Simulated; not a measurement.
# Two runs on Zr₇CoO₁₆

System: Zr₇CoO₁₆ (defect cell, 24 atoms in the cell, total charge +1).
Method of run 1: DFT PBE, scalar-relativistic, plane waves, PAW, spin-polarised.

The structure derives from a Materials Project entry. Text and figures count atoms from 1; the logs count them from 0 in places.

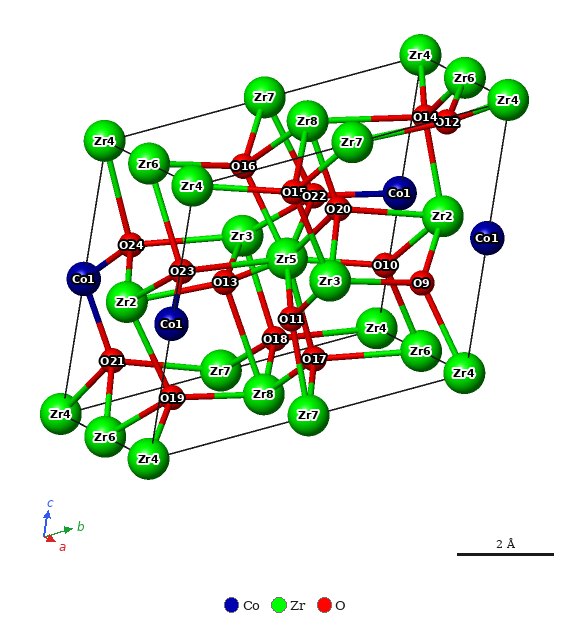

Fig. 1: The starting structure (ball-and-stick view of the cell of the calculation, seen slightly off an axis; atoms are numbered from 1 in the order of the input). An atom can appear more than once, as a periodic image.

Input file, run 1:
```yaml
crystal:
  lattice:
    - [-5.1158283606, 5.1158283606, 0.0]
    - [-5.1158283606, 0.0, 5.1158283606]
    - [0.0, 5.1158283606, 5.1158283606]
  atoms:
    - { symbol: Co, position: [1.0012857742, 0.9986923248, 0.4974006381], spin: 3.0 }
    - { symbol: Zr, position: [0.5041274331, 0.995582396, 0.4966357358] }
    - { symbol: Zr, position: [0.997315497, 0.502317954, 0.4966020367] }
    - { symbol: Zr, position: [0.9973242668, 0.9955728678, 0.0034434452] }
    - { symbol: Zr, position: [0.5040264767, 0.5023808936, 0.4966623037] }
    - { symbol: Zr, position: [0.5041364595, 0.9955305663, 0.0034190545] }
    - { symbol: Zr, position: [0.9973131231, 0.5023585345, 0.0033907496] }
    - { symbol: Zr, position: [0.5007211562, 0.4989528103, -1.7716e-05] }
    - { symbol: O, position: [0.8534500841, 0.8525615341, 0.3543843525] }
    - { symbol: O, position: [0.4415420271, 0.8504139522, 0.3521878671] }
    - { symbol: O, position: [0.8585031188, 0.4376218335, 0.354250858] }
    - { symbol: O, position: [0.8522073967, 0.8500830465, 0.9451377034] }
    - { symbol: O, position: [0.357013309, 0.3551508359, 0.431287618] }
    - { symbol: O, position: [0.3570085798, 0.9300983452, 0.8562568702] }
    - { symbol: O, position: [0.9319125704, 0.3552416616, 0.8563337927] }
    - { symbol: O, position: [0.3569856833, 0.3553169533, 0.8563491487] }
    - { symbol: O, position: [0.6131374784, 0.6115879627, 0.1125732247] }
    - { symbol: O, position: [0.1631121, 0.6114725115, 0.1127173957] }
    - { symbol: O, position: [0.6133089445, 0.1613429354, 0.1125670788] }
    - { symbol: O, position: [0.6133473297, 0.6114538794, 0.6623935873] }
    - { symbol: O, position: [0.1068311167, 0.103518465, 0.1826539704] }
    - { symbol: O, position: [0.1057899335, 0.6831422696, 0.6041741592] }
    - { symbol: O, position: [0.6877387581, 0.1033191283, 0.6052958277] }
    - { symbol: O, position: [0.1042769081, 0.1038434681, 0.6055239727] }
  host:
    lattice:
      - [0.0, 2.5579141803, 2.5579141803]
      - [2.5579141803, 0.0, 2.5579141803]
      - [2.5579141803, 2.5579141803, 0.0]
    atoms:
      - { symbol: Zr, position: [0.0, 0.0, 0.0] }
      - { symbol: O, position: [0.25, 0.25, 0.25] }
      - { symbol: O, position: [0.75, 0.75, 0.75] }
total_charge: 1
basis:
  ecutwfc: 420
  xc_grid: 2
kpoints:
  mp_grid: { grid: [2, 2, 2], shift: [0.0, 0.0, 0.0] }
hamiltonian:
  xc: pbe
scf:
  occupations: { method: gaussian, width: 0.01 }
output:
  forces: true
  stress: false
  eigenvalues: true
  populations: true
  charged_corrections:
    defect_position: [1.0, 1.0, 0.5]
    epsilon: [[48.3206, 0.0, 0.0], [0.0, 48.3206, 0.0], [0.0, 0.0, 48.3206]]
  write_density: true
  write_potential: true
  elf: true
  volumetric_format: npy
magnetization:
  spin_polarized: true
relax:
  adjacent_minimum: "off"
  f_tol: 0.025
  max_steps: 45
```

Launched with:
```bash
dft run input.yaml --threads 4 --pin off --max-ram 10240MiB --backend cpu --events-out ev --progress --plain --runs-dir out
```

Hardware: 4 threads of Arm Neoverse V2, 24 GiB of memory available, shared host.

Output, shortened to warnings, some set-up lines, iterations and results (run 1):
```
Basis set: ecut = 420 eV, 5209 PW (Γ), exchange–correlation on 100×100×100 points (8 copies of the dense FFT grid, shifted against one another)
Symmetry: 1 space group operations
k-points: 8
Initial density: superposition of atomic densities (chi_scale 0.1, normalization cell, long waves kept (reshape's long-wave potential 0.04 eV rms))
[...]
SCF iter   1: F=—  HF=-43537.679163 eV  |F-HF|=—  |Δ(HF+E_count)|=         —  Δρ=3.81e-2 (↑3.81e-2 ↓3.80e-2)  dr2=1.56e1  dr2_m=4.10e-1  M=4.000 μB ∫|m|=4.002 μB  β_m=0.30  …
SCF iter   2: F=—  HF=-43536.149911 eV  |F-HF|=—  |Δ(HF+E_count)|=    1.53e0  Δρ=2.53e-2 (↑2.43e-2 ↓2.53e-2)  dr2=7.01e0  dr2_m=2.49e-1  M=4.000 μB ∫|m|=4.011 μB  β_m=0.50  …
SCF iter   3: F=—  HF=-43535.170335 eV  |F-HF|=—  |Δ(HF+E_count)|=   9.80e-1  Δρ=2.08e-2 (↑2.08e-2 ↓1.74e-2)  dr2=2.76e0  dr2_m=2.53e-1  M=5.011 μB ∫|m|=5.018 μB  β_m=0.52  …
SCF iter   4: F=—  HF=-43535.349713 eV  |F-HF|=—  |Δ(HF+E_count)|=   1.79e-1  Δρ=1.75e-2 (↑1.75e-2 ↓1.38e-2)  dr2=2.81e0  dr2_m=1.04e-1  M=4.263 μB ∫|m|=4.328 μB  β_m=0.44  …
SCF iter   5: F=—  HF=-43535.148635 eV  |F-HF|=—  |Δ(HF+E_count)|=   2.01e-1  Δρ=9.56e-3 (↑9.56e-3 ↓7.77e-3)  dr2=4.25e-1  dr2_m=9.64e-2  M=5.393 μB ∫|m|=5.411 μB  β_m=0.44  …
[... 93 lines ...]
SCF iter   5: F=—  HF=-43535.255989 eV  |F-HF|=—  |Δ(HF+E_count)|=   4.11e-7  Δρ=6.80e-6 (↑5.00e-6 ↓6.80e-6)  dr2=1.75e-7  dr2_m=2.63e-8  M=6.000 μB ∫|m|=6.070 μB  β_m=0.75  …
SCF iter   6: F=—  HF=-43535.255989 eV  |F-HF|=—  |Δ(HF+E_count)|=   2.51e-7  Δρ=4.28e-6 (↑2.48e-6 ↓4.28e-6)  dr2=9.44e-8  dr2_m=5.89e-9  M=6.000 μB ∫|m|=6.070 μB  β_m=0.71  …
SCF iter   7: F=-43535.255989 eV  HF=-43535.255989 eV  |F-HF|=1.68e-8  |Δ(HF+E_count)|=   3.14e-9  Δρ=2.08e-6 (↑1.27e-6 ↓2.08e-6)  dr2=2.29e-8  dr2_m=1.26e-9  M=6.000 μB …
SCF 9 converged in 7 iterations: F = -43535.255989 eV  dr2 = 2.29e-8
relax step   9: F+E_penalty+E_count = -43535.25598932 eV  Δ(F+E_penalty+E_count) = -2.744e-5 eV  max|allowed force component| = 9.892e-3 eV/Å  Δτ_max = 0.0017 Å  (7 SCF …
SCF converged after 7 iterations
Magnetization: 6.0000 μB (101.0000 up, 95.0000 down)
Absolute magnetization: 6.0723 μB (∫|ρ↑−ρ↓|, with the PAW one-centre terms)
Spin contamination: 0.0109 ħ² per cell (⟨S²⟩ above its minimum at these occupations)
Per-site moments (μB) at R_I (Å): [(2.9490510841887208, 0.7646073248053218), (0.001700197622022725, 0.8664565920227235), (0.0015354571843528013, 0.8691361792464644), (0.0015080843726617572, 0.868902940112458), (0.0016869368959253938, 0.8662266122180631), (0.0016511986262184937, 0.8661060998837236), …
Free energy (F): -43535.255989 eV
Harris-Foulkes:  -43535.255989 eV  (|F-HF|=1.68e-8)
Internal energy: -43535.255800 eV  (E = F + TS)
E sigma→0 (E₀):  -43535.255895 eV
Entropy (-TS):   -0.000190 eV (-0.008 meV/atom)
Fermi energy:    10.878574 eV
--- Per-component energies (eV) ---
  E_band       = -935.025302
  E_kinetic    = 5574.752166
  E_local      = -12785.564524  (includes V_loc(G=0)·N_el)
  E_nonlocal   = 1741.849372
  E_hartree    = 4586.023262
  E_xc         = -2473.149582
  E_vxc        = -3050.472245  (∫ρ·V_xc dr)
  E_paw        = -24700.887442  (= ΣΔE_a)
  E_vpaw       = -1587.676848  (= ΣTr[D̂ρ^β])
  E_aug_tail   = 0.039419  (compensation charges beyond the density's cutoff)
  E_ewald      = -15478.318472
  E_smearing   = -0.000190  (= −TS)
  E_closure    = -0.000000  (closes the sum)
  E_deformation_potential = 20.555117  (in the stress; not in F)
  Σ components = -43535.255989   (vs F -43535.255989, Δ=0.00e0)
--- Forces (eV/Å), atoms counted from 1 ---
  atom   1  Co    -0.00380931    -0.00664551    -0.00308508
  atom   2  Zr     0.00249193     0.00183764     0.00207417
  atom   3  Zr    -0.00302610    -0.00280511    -0.00251438
  atom   4  Zr    -0.00158024     0.00215708    -0.00989047
  atom   5  Zr     0.00448638     0.00030054     0.00068478
  atom   6  Zr    -0.00373337    -0.00286523    -0.00376848
  atom   7  Zr    -0.00580571    -0.00197343     0.00192376
[...]
```

The input of run 2 differs as follows (lines with − go, lines with + come):
```diff
-total_charge: 1
+total_charge: -1
-  write_density: true
-  write_potential: true
-  elf: true
-  volumetric_format: npy
```

Predict how the results change.

The total energies belong to different systems, so their difference says nothing on which is more stable or more accurate. A gap of 0.11 eV opens on the mesh, where run 1 has none. The net moment of the cell goes from 6.00 to 4.00 μB. A charged cell is computed with a uniform neutralising background, so its energy and pressure depend on the cell and aren't those of a real crystal. The SCF takes 101 iterations over all geometry steps against 85.

Output, shortened to warnings, some set-up lines, iterations and results (run 2):
```
Basis set: ecut = 420 eV, 5209 PW (Γ), exchange–correlation on 100×100×100 points (8 copies of the dense FFT grid, shifted against one another)
Symmetry: 1 space group operations
k-points: 8
Initial density: superposition of atomic densities (chi_scale 0.1, normalization cell, long waves kept (reshape's long-wave potential 0.04 eV rms))
[...]
SCF iter   1: F=—  HF=-43512.522150 eV  |F-HF|=—  |Δ(HF+E_count)|=         —  Δρ=3.35e-2 (↑3.16e-2 ↓3.35e-2)  dr2=7.55e0  dr2_m=7.64e-1  M=4.000 μB ∫|m|=4.000 μB  β_m=0.30  …
SCF iter   2: F=—  HF=-43512.217289 eV  |F-HF|=—  |Δ(HF+E_count)|=   3.05e-1  Δρ=2.42e-2 (↑2.28e-2 ↓2.42e-2)  dr2=4.02e0  dr2_m=3.63e-1  M=4.000 μB ∫|m|=4.002 μB  β_m=0.61  …
SCF iter   3: F=—  HF=-43512.218681 eV  |F-HF|=—  |Δ(HF+E_count)|=   1.39e-3  Δρ=7.60e-3 (↑6.51e-3 ↓7.60e-3)  dr2=7.06e-1  dr2_m=1.22e-2  M=4.000 μB ∫|m|=4.010 μB  β_m=0.66  …
SCF iter   4: F=—  HF=-43512.223056 eV  |F-HF|=—  |Δ(HF+E_count)|=   4.37e-3  Δρ=3.50e-3 (↑3.41e-3 ↓3.50e-3)  dr2=1.23e-1  dr2_m=1.29e-2  M=4.000 μB ∫|m|=4.017 μB  β_m=0.83  …
SCF iter   5: F=—  HF=-43512.247106 eV  |F-HF|=—  |Δ(HF+E_count)|=         —  Δρ=2.26e-3 (↑1.87e-3 ↓2.26e-3)  dr2=3.90e-2  dr2_m=2.25e-4  M=4.000 μB ∫|m|=4.018 μB  β_m=0.83  …
[... 109 lines ...]
SCF iter   6: F=—  HF=-43512.492987 eV  |F-HF|=—  |Δ(HF+E_count)|=   1.47e-6  Δρ=1.79e-5 (↑1.42e-5 ↓1.79e-5)  dr2=1.67e-6  dr2_m=6.83e-8  M=4.000 μB ∫|m|=4.025 μB  β_m=0.78  …
SCF iter   7: F=—  HF=-43512.492986 eV  |F-HF|=—  |Δ(HF+E_count)|=   2.68e-7  Δρ=6.18e-6 (↑3.43e-6 ↓6.18e-6)  dr2=8.96e-8  dr2_m=2.44e-8  M=4.000 μB ∫|m|=4.025 μB  β_m=0.89  …
SCF iter   8: F=-43512.492986 eV  HF=-43512.492986 eV  |F-HF|=4.24e-8  |Δ(HF+E_count)|=   4.71e-8  Δρ=4.53e-6 (↑1.27e-6 ↓4.53e-6)  dr2=5.62e-8  dr2_m=1.44e-8  M=4.000 μB …
SCF 9 converged in 8 iterations: F = -43512.492986 eV  dr2 = 5.62e-8
relax step   9: F+E_penalty+E_count = -43512.49298627 eV  Δ(F+E_penalty+E_count) = -6.659e-4 eV  max|allowed force component| = 6.830e-3 eV/Å  Δτ_max = 0.0110 Å  (8 SCF …
SCF converged after 8 iterations
Magnetization: 4.0000 μB (101.0000 up, 97.0000 down)
Absolute magnetization: 4.0253 μB (∫|ρ↑−ρ↓|, with the PAW one-centre terms)
Spin contamination: 0.0054 ħ² per cell (⟨S²⟩ above its minimum at these occupations)
Per-site moments (μB) at R_I (Å): [(2.7522524924182834, 0.795445899603222), (0.005487734769014707, 0.8462182790551437), (0.004218913684893698, 0.8820761031040386), (0.0042026737639350295, 0.8817469152384318), (0.00420209500379213, 0.881754849651794), (0.004217911038223558, 0.8820783221759761), …
Free energy (F): -43512.492986 eV
Harris-Foulkes:  -43512.492986 eV  (|F-HF|=4.24e-8)
Internal energy: -43512.492986 eV  (E = F + TS)
E sigma→0 (E₀):  -43512.492986 eV
Fermi energy:    12.130671 eV
--- Per-component energies (eV) ---
  E_band       = -883.113414
  E_kinetic    = 5621.662239
  E_local      = -12722.222655  (includes V_loc(G=0)·N_el)
  E_nonlocal   = 1756.048995
  E_hartree    = 4572.977710
  E_xc         = -2495.374375
  E_vxc        = -3079.753459  (∫ρ·V_xc dr)
  E_paw        = -24712.608232  (= ΣΔE_a)
  E_vpaw       = -1604.831882  (= ΣTr[D̂ρ^β])
  E_aug_tail   = 0.040006  (compensation charges beyond the density's cutoff)
  E_ewald      = -15533.016673
  E_smearing   = -0.000000  (= −TS)
  E_closure    = 0.000000  (closes the sum)
  E_deformation_potential = -20.555117  (in the stress; not in F)
  Σ components = -43512.492986   (vs F -43512.492986, Δ=0.00e0)
--- Forces (eV/Å), atoms counted from 1 ---
  atom   1  Co    -0.00014826     0.00009698    -0.00359519
  atom   2  Zr     0.00063329     0.00053329    -0.00682947
  atom   3  Zr     0.00026801    -0.00106952    -0.00120585
  atom   4  Zr     0.00041986    -0.00030501    -0.00171045
  atom   5  Zr    -0.00060199     0.00049019    -0.00106247
  atom   6  Zr    -0.00003205     0.00060917    -0.00147153
  atom   7  Zr     0.00030805     0.00061894     0.00675012
[...]
```

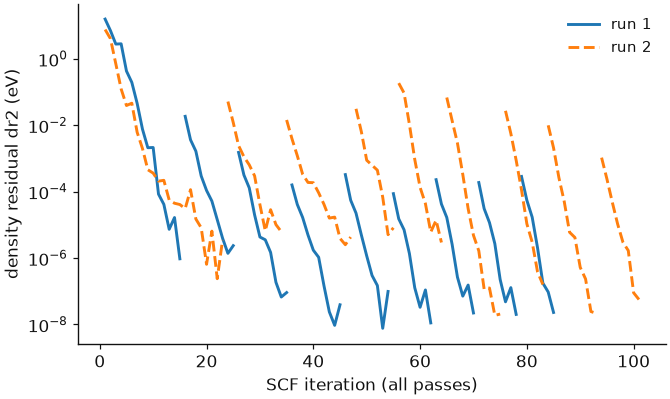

Fig. 2: Convergence of the two runs: density residual dr2 against the SCF iteration. A break in a curve parts two SCF passes. Run 1 takes 85 iterations in all, and run 2 takes 101.

The two runs side by side:

| quantity | run 1 | run 2 |
| --- | --- | --- |
| outcome | converged | converged |
| free energy per atom (eV) | −1813.9690 | −1813.0205 |
| gap on the mesh (eV) | 0.00 | 0.11 |
| net moment of the cell (μB) | 6.00 | 4.00 |
| absolute moment of the cell (μB) | 6.07 | 4.03 |
| largest force (eV/Å) | 0.010 | 0.007 |
| SCF iterations | 85 | 101 |
| irreducible k-points | 8 | 8 |
| wall time (shared host) | 1.9 min | 2 min |

For both runs: The cell is charged and computed with a neutralising background, so its energy and pressure depend on the cell and aren't those of a real crystal. The k-point mesh may be coarse for a cell of this size, so the results may not be converged. For run 2: The mesh needn't hold the band edges, so the true gap of this method can differ. Semilocal DFT without U tends to delocalise the d electrons of such compounds and to underestimate the gap.
